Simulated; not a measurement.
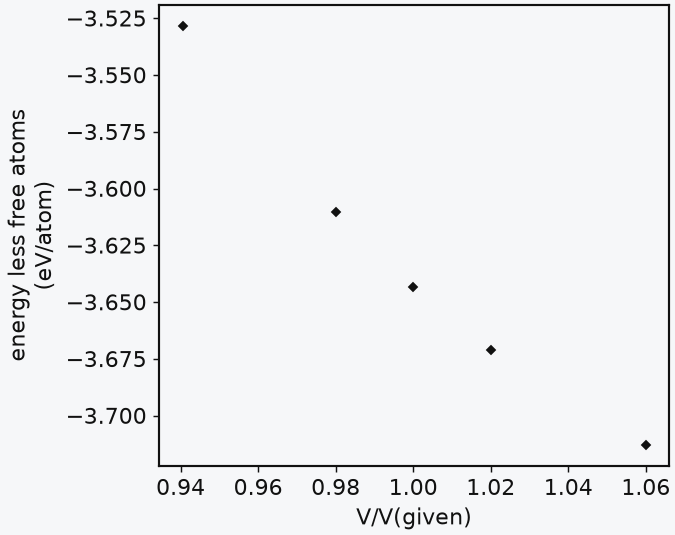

The figure shows the energy less free atoms against V/V(given) for YbSb, space group Fm-3m (No. 225).

Structure:
```yaml
crystal:
  lattice:
    - [0.00000, 2.96100, 2.96100]
    - [2.96100, 0.00000, 2.96100]
    - [2.96100, 2.96100, 0.00000]
  atoms:
    - { symbol: Yb, position: [0.00000, 0.00000, 0.00000] }
    - { symbol: Sb, position: [0.50000, 0.50000, 0.50000] }
```

Calculation: periodic Kohn-Sham DFT of a crystal at fixed atoms, scaled to the stated factor times the given cell; pressure positive in compression, energy less spherical unpolarised free atoms. Level: PBE.

method all-electron LAPW; relativity scalar; k mesh 11×11×11; occupations Fermi–Dirac; smearing width 0.05 eV; basis error target 0.5 (meV/atom); nucleus Gaussian.

V(given) is 25.96 Å³/atom.

From this curve and the settings, what does the calculation give for the pressure at the same points?

The pressure falls from 14.746 GPa at V/V(given) 0.941 to 5.182 GPa at 1.060.

| V/V(given) | pressure (GPa) |
| --- | --- |
| 0.941 | 14.746 |
| 0.980 | 10.988 |
| 1.000 | 9.331 |
| 1.020 | 7.821 |
| 1.060 | 5.182 |

Caveats: no spin-orbit coupling on heavy atoms; open f shell, the state may not be the lowest; the volumes run don't bracket the minimum of the energy, so any equilibrium value is extrapolated.

Timing: 5 timed runs behind this (inputs of 2 atoms) took 32 to 48 s of wall time each (median 40 s), on one thread (processor not recorded). The program was a development build.
